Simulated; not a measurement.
Ti (slab)

```
CELL_PARAMETERS angstrom
2.90765 0.00000 0.00000
0.00000 2.90765 0.00000
0.00000 0.00000 25.28009
ATOMIC_POSITIONS crystal
Ti 0.50000 0.50000 0.29668
Ti 0.00000 0.00000 0.37801
Ti 0.50000 0.50000 0.45934
Ti 0.00000 0.00000 0.54066
Ti 0.50000 0.50000 0.62199
Ti 0.00000 0.00000 0.70332
```

Not relaxed (largest force component 0.7 eV/Å); computed without spin polarisation.

All numbers below come from DFT PBE, scalar-relativistic, plane waves, PAW.

What will maps of the valence pseudo-density and electron localisation function show?

Ti–Ti (2.91 Å): ρ at the midpoint is about 0.19 e/Å³; the ELF is about 0.25 at the midpoint (no localised pair shows between them).

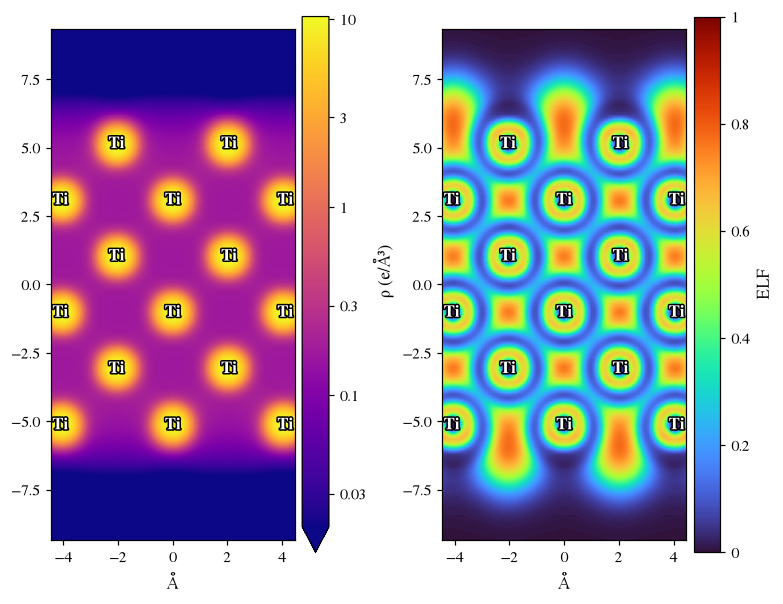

Computed valence pseudo-density and electron localisation function on the (11̄0) plane of the calculation cell, a cut from vacuum to vacuum, in this order. 

Core electrons are frozen (PAW), and the valence fields are smoothed inside the atomic spheres.

Cost: the PBE single point behind this (6 atoms in its input) took 47 s of wall time on one thread of AMD EPYC 7R43 (Zen 3), with a peak memory of 0.54 GiB. The host was shared, and the program was a development build.
